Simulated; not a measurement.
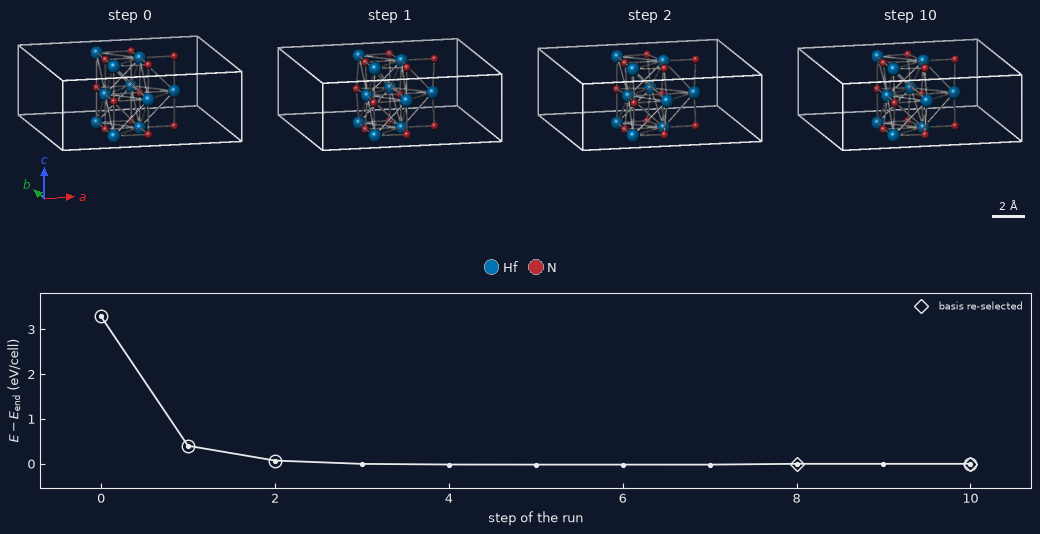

Frames of a relaxation of a wire of composition HfN, marked on the history of the run. The picture is a ball-and-stick view of the cell of the calculation, with the vacuum cut short, seen slightly off an axis.

Case: wire along [0 0 1], 14 atoms a period.

Computed with an electronic-structure code, DFT PBEsol, scalar-relativistic, plane waves, PAW. Settings: plane-wave cutoff 420 eV; k-point mesh 1 × 1 × 12; occupations gaussian; smearing width 0.05 eV; no spin polarisation; cell relaxed at fixed a, b, alpha, beta, gamma; force threshold 0.02 eV/Å; at most 45 steps.

Question: What happens along the run?

Answer: A Hf atom moves most relative to the structure's centre: 0.23 Å. By element the largest moves are Hf 0.23 Å, N 0.21 Å. Along the periodic axis the drawn cell goes c 4.502 → 4.297 Å (−4.6 %). Near-neighbour distances that change, for instance: Hf–N 2.251 → 2.609 Å, Hf–Hf 3.183 → 2.943 Å, Hf–N 2.251 → 2.019 Å, Hf–Hf 3.183 → 2.989 Å. Bond angles that change, for instance: Hf–N–Hf 180.0° → 165.4°, Hf–N–Hf 180.0° → 168.5°, Hf–N–Hf 180.0° → 170.0°. The energy falls by 3.287 eV per cell of the calculation in 8 accepted moves (10 points after the start). The largest force component goes from 2.9 to 0.0043 eV/Å. At 2 points the geometry stayed and the basis and grid were re-selected for the new cell (energy shift of 18.0 meV per cell of the calculation at most each time). The run took 7.2 min on 4 threads of Arm Neoverse V1, on a shared host, peak memory 2.5 GiB. Energy changes below include the shifts from bases selected anew. From step 0 to 1: Hf atoms move most (0.19 Å), energy −2.884 eV per cell of the calculation. From step 1 to 2: N atoms move most (0.16 Å), energy −0.330 eV per cell of the calculation. From step 2 to 10: an N atom moves most (0.09 Å), energy −72.8 meV per cell of the calculation.

| step | E − E(0), meV/atom | largest force component, eV/Å | note |
| --- | --- | --- | --- |
| 0 | 0.00 | 2.9306 |  |
| 1 | -206.03 | 1.8210 |  |
| 2 | -229.60 | 0.8434 |  |
| 3 | -234.90 | 0.2672 |  |
| 4 | -235.93 | 0.1261 |  |
| 5 | -236.06 | 0.0627 |  |
| 6 | -236.06 | 0.0593 |  |
| 7 | -236.08 | 0.0062 |  |
| 8 | -234.80 | 0.0063 | same geometry, new basis |
| 9 | -234.81 | 0.0043 |  |
| 10 | -234.80 | 0.0043 | same geometry, new basis |

Limits of the set-up: the cell has an odd number of electrons but was run without spin polarisation; the k-point mesh may be coarse for a cell with partly filled bands.
